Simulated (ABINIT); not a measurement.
# Run report: PbO2, optical-spectrum calculation (part 1 of 2)

The run: optical-spectrum calculation of PbO2 (3 atoms in the cell). Method and program: Kohn-Sham DFT of a periodic cell, PBEsol, PseudoDojo NC SR PBEsol v0.4.1 standard, no spin polarisation (ABINIT 10.8.3).

The structure derives from a Materials Project entry.

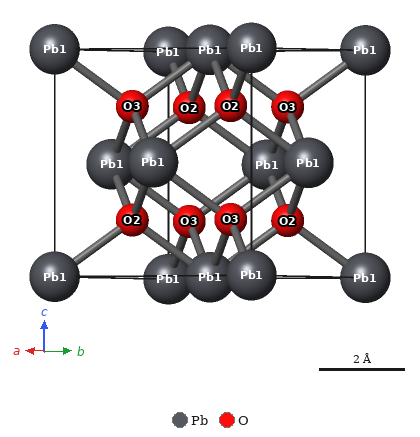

The structure (ball-and-stick view of the cell 4 times as large as that of the calculation, set on its symmetry axes, seen at an oblique angle; atoms are numbered from 1 in the order of the input). An atom can appear more than once, as a periodic image. Near neighbours in the periodic cell (some may lie outside the picture): Pb has 8 O at 2.34 Å; O has 4 Pb at 2.34 Å.

Input file
```
ndtset 3

pp_dirpath "./"
pseudos "Pb.upf, O.upf"

acell 3.8211937318 3.8211937318 3.8211937318 Angstrom
rprim
     0.0000000000     0.7071067812     0.7071067812
     0.7071067812     0.0000000000     0.7071067812
     0.7071067812     0.7071067812     0.0000000000
ntypat 2
znucl 82 8
natom 3
typat 1 2 2
xred
            0.0            0.0            0.0
            3/4            3/4            3/4
            1/4            1/4            1/4

ecut 36.0

ngkpt 6 6 6
nshiftk 4
shiftk
     0.5000000000     0.5000000000     0.5000000000
     0.5000000000     0.0000000000     0.0000000000
     0.0000000000     0.5000000000     0.0000000000
     0.0000000000     0.0000000000     0.5000000000
istwfk *1

ixc -116133

occopt 3
tsmear 0.00183747

nstep 80

iomode 3
prteig 0
prtebands 0

nband1 17
tolvrs1 1.0e-12
prtden1 1
prtwf1 0
kptopt1 1

iscf2 -3
getden2 1
nband2 25
nbdbuf2 4
tolwfr2 1.0e-12
nstep2 120
prtden2 0
kptopt2 1

optdriver3 8
wfk_task3 "wfk_optics_fullbz"
getwfk3 2
nband3 21
kptopt3 1
prtevk3 1
inclvkb3 2
```

File optic.abi
```
&FILES
 ddkfile_1 = 'runo_DS3_1_EVK.nc',
 ddkfile_2 = 'runo_DS3_2_EVK.nc',
 ddkfile_3 = 'runo_DS3_3_EVK.nc',
 wfkfile = 'runo_DS3_WFK.nc'
/
&PARAMETERS
 broadening = 0.005512,
 domega = 0.002,
 maxomega = 0.8,
 scissor = 0.000000,
 tolerance = 0.002
/
&COMPUTATIONS
 num_lin_comp = 1,
 lin_comp = 11,
 num_nonlin_comp = 0
/
```

Command:
```bash
abinit run.abi > log 2>&1
optic optic.abi > optic.log 2>&1
```

The program's output
```
.Version 10.8.3 of ABINIT
 DATASET    1 : space group Fm -3 m (#225); Bravais cF (face-center cubic)
================================================================================
 Values of the parameters that define the memory need for DATASET  1.
     intxc =       0    ionmov =       0      iscf =       7    lmnmax =       6
     lnmax =       6     mgfft =      40  mpssoang =       3    mqgrid =    3001
     natom =       3  nloc_mem =       1    nspden =       1   nspinor =       1
    nsppol =       1      nsym =      48    n1xccc =    2501    ntypat =       2
    occopt =       3   xclevel =       2
       mpw =        2759          nfft =       64000          nkpt =          28
================================================================================
================================================================================

 DATASET    2 : space group Fm -3 m (#225); Bravais cF (face-center cubic)
================================================================================
 Values of the parameters that define the memory need for DATASET  2.
     intxc =       0    ionmov =       0      iscf =      -3    lmnmax =       6
     lnmax =       6     mgfft =      40  mpssoang =       3    mqgrid =    3001
     natom =       3  nloc_mem =       1    nspden =       1   nspinor =       1
    nsppol =       1      nsym =      48    n1xccc =    2501    ntypat =       2
    occopt =       3   xclevel =       2
       mpw =        2759          nfft =       64000          nkpt =          28
================================================================================
================================================================================

 DATASET    3 : space group Fm -3 m (#225); Bravais cF (face-center cubic)
================================================================================
 Values of the parameters that define the memory need for DATASET  3.
     intxc =       0    ionmov =       0      iscf =       7    lmnmax =       6
     lnmax =       6     mgfft =      40  mpssoang =       3    mqgrid =    3001
     natom =       3  nloc_mem =       1    nspden =       1   nspinor =       1
    nsppol =       1      nsym =      48    n1xccc =    2501    ntypat =       2
    occopt =       3   xclevel =       2
       mpw =        2759          nfft =       64000          nkpt =          28
================================================================================
================================================================================

--------------------------------------------------------------------------------
------------- Echo of variables that govern the present computation ------------
--------------------------------------------------------------------------------
 -outvars: echo values of preprocessed input variables --------
            acell      7.2210096271E+00  7.2210096271E+00  7.2210096271E+00 Bohr
              amu      2.07200000E+02  1.59994000E+01
             ecut      3.60000000E+01 Hartree
           getden1          0
           getden2          1
           getden3          0
           getwfk1          0
           getwfk2          0
           getwfk3          2
             iscf1          7
             iscf2         -3
             iscf3          7
              ixc     -116133
           jdtset        1    2    3
         kptrlatt        6   -6    6     -6    6    6     -6   -6    6
          kptrlen      6.12722985E+01
            natom           3
            nband1         17
            nband2         25
            nband3         21
           nbdbuf1          0
           nbdbuf2          4
           nbdbuf3          0
           ndtset           3
            ngfft          40      40      40
             nkpt          28
            nstep1         80
            nstep2        120
            nstep3         80
             nsym          48
           ntypat           2
           occopt           3
        optdriver1          0
        optdriver2          0
        optdriver3          8
           prtden1          1
           prtden2          0
           prtden3          1
        prtebands           0
           prteig           0
           prtevk1          0
           prtevk2          0
           prtevk3          1
            prtwf1          0
            prtwf2          1
            prtwf3          1
            rprim      0.0000000000E+00  7.0710678120E-01  7.0710678120E-01
                       7.0710678120E-01  0.0000000000E+00  7.0710678120E-01
                       7.0710678120E-01  7.0710678120E-01  0.0000000000E+00
           shiftk      5.00000000E-01  5.00000000E-01  5.00000000E-01
          spgroup         225
           tolvrs1     1.00000000E-12
           tolvrs2     0.00000000E+00
           tolvrs3     0.00000000E+00
           tolwfr1     0.00000000E+00
           tolwfr2     1.00000000E-12
           tolwfr3     0.00000000E+00
           tsmear      1.83747000E-03 Hartree
            typat      1  2  2
         wfk_task1          0
         wfk_task2          0
         wfk_task3          7
           xangst      0.0000000000E+00  0.0000000000E+00  0.0000000000E+00
                       4.0529880001E+00  4.0529880001E+00  4.0529880001E+00
                       1.3509960000E+00  1.3509960000E+00  1.3509960000E+00
            xcart      0.0000000000E+00  0.0000000000E+00  0.0000000000E+00
                       7.6590373117E+00  7.6590373117E+00  7.6590373117E+00
                       2.5530124372E+00  2.5530124372E+00  2.5530124372E+00
             xred      0.0000000000E+00  0.0000000000E+00  0.0000000000E+00
                       7.5000000000E-01  7.5000000000E-01  7.5000000000E-01
                       2.5000000000E-01  2.5000000000E-01  2.5000000000E-01
            znucl       82.00000    8.00000

================================================================================

 chkinp: Checking input parameters for consistency, jdtset=   1.

 chkinp: Checking input parameters for consistency, jdtset=   2.

 chkinp: Checking input parameters for consistency, jdtset=   3.

================================================================================
== DATASET  1 ==================================================================

--- !DatasetInfo
iteration_state: {dtset: 1, }
dimensions: {natom: 3, nkpt: 28, mband: 17, nsppol: 1, nspinor: 1, nspden: 1, mpw: 2759, }
cutoff_energies: {ecut:  36.0, pawecutdg:  -1.0, }
electrons: {nelect:   2.60000000E+01, charge:   0.00000000E+00, occopt:   3.00000000E+00, tsmear:   1.83747000E-03, }
meta: {optdriver: 0, ionmov: 0, optcell: 0, iscf: 7, paral_kgb: 0, }
...

 Real(R)+Recip(G) space primitive vectors, cartesian coordinates (Bohr,Bohr^-1):
 R(1)=  0.0000000  5.1060249  5.1060249  G(1)= -0.0979235  0.0979235  0.0979235
 R(2)=  5.1060249  0.0000000  5.1060249  G(2)=  0.0979235 -0.0979235  0.0979235
 R(3)=  5.1060249  5.1060249  0.0000000  G(3)=  0.0979235  0.0979235 -0.0979235
 Unit cell volume ucvol=  2.6624335E+02 bohr^3
 Angles (23,13,12)=  6.00000000E+01  6.00000000E+01  6.00000000E+01 degrees

 getcut: wavevector=  0.0000  0.0000  0.0000  ngfft=  40  40  40
         ecut(hartree)=     36.000   => boxcut(ratio)=   2.05091

--- Pseudopotential description ------------------------------------------------
- pspini: atom type   1  psp file is ./Pb.upf
  82.00000  14.00000  180301                  znucl, zion, pspdat
12 -116133 2 -1 1678                          pspcod,pspxc,lmax,lloc,mmax
     nproj     2     2     2

- pspini: atom type   2  psp file is ./O.upf
   8.00000   6.00000  180301                  znucl, zion, pspdat
12 -116133 2 -1 936                           pspcod,pspxc,lmax,lloc,mmax
     nproj     2     2     1

   1.47640871E+03                                ecore*ucvol(ha*bohr**3)
--------------------------------------------------------------------------------

================================================================================

--- !BeginCycle
iteration_state: {dtset: 1, }
solver: {iscf: 7, nstep: 80, nline: 4, wfoptalg: 0, }
tolerances: {tolvrs: 1.00E-12, }
...

     iter   Etot(hartree)      deltaE(h)  residm     vres2
 ETOT  1  -102.87055390405    -1.029E+02 1.677E-01 6.722E+02
 ETOT  2  -102.97221006654    -1.017E-01 1.459E-02 6.528E+02
 ETOT  3  -103.15600028030    -1.838E-01 7.121E-03 9.154E+00
 ETOT  4  -103.15827032417    -2.270E-03 5.299E-03 1.538E-01
 ETOT  5  -103.15829852216    -2.820E-05 1.401E-03 1.506E-02
 ETOT  6  -103.15830044709    -1.925E-06 1.373E-03 5.577E-04
 ETOT  7  -103.15830059078    -1.437E-07 2.322E-04 2.024E-05
 ETOT  8  -103.15830059314    -2.362E-09 1.225E-03 7.615E-07
 ETOT  9  -103.15830059325    -1.029E-10 9.469E-05 1.654E-08
 ETOT 10  -103.15830059325    -2.501E-12 5.468E-04 8.860E-12
 ETOT 11  -103.15830059325     1.705E-13 3.482E-05 1.590E-13

 At SCF step   11       vres2   =  1.59E-13 < tolvrs=  1.00E-12 =>converged.

 Cartesian components of stress tensor (hartree/bohr^3)
  sigma(1 1)=  1.99716159E-04  sigma(3 2)=  0.00000000E+00
  sigma(2 2)=  1.99716159E-04  sigma(3 1)=  0.00000000E+00
  sigma(3 3)=  1.99716159E-04  sigma(2 1)=  0.00000000E+00

--- !ResultsGS
iteration_state: {dtset: 1, }
comment   : Summary of ground state results
lattice_vectors:
- [  0.0000000,   5.1060249,   5.1060249, ]
- [  5.1060249,   0.0000000,   5.1060249, ]
- [  5.1060249,   5.1060249,   0.0000000, ]
lattice_lengths: [   7.22101,    7.22101,    7.22101, ]
lattice_angles: [ 60.000,  60.000,  60.000, ] # degrees, (23, 13, 12)
lattice_volume:   2.6624335E+02
convergence: {deltae:  1.705E-13, res2:  1.590E-13, residm:  3.482E-05, diffor: null, }
etotal    :  -1.03158301E+02
entropy   :   0.00000000E+00
fermie    :   1.50217088E-01
cartesian_stress_tensor: # hartree/bohr^3
- [  1.99716159E-04,   0.00000000E+00,   0.00000000E+00, ]
- [  0.00000000E+00,   1.99716159E-04,   0.00000000E+00, ]
- [  0.00000000E+00,   0.00000000E+00,   1.99716159E-04, ]
pressure_GPa:  -5.8759E+00
xred      :
- [  0.0000E+00,   0.0000E+00,   0.0000E+00, Pb]
- [  7.5000E-01,   7.5000E-01,   7.5000E-01,  O]
- [  2.5000E-01,   2.5000E-01,   2.5000E-01,  O]
cartesian_forces: # hartree/bohr
- [ -0.00000000E+00,  -0.00000000E+00,  -0.00000000E+00, ]
- [  1.08000598E-25,  -2.16001197E-25,  -1.08000598E-25, ]
- [ -1.08000598E-25,   2.16001197E-25,   1.08000598E-25, ]
force_length_stats: {min:   0.00000000E+00, max:   2.64546358E-25, mean:   1.76364239E-25, }
...
```
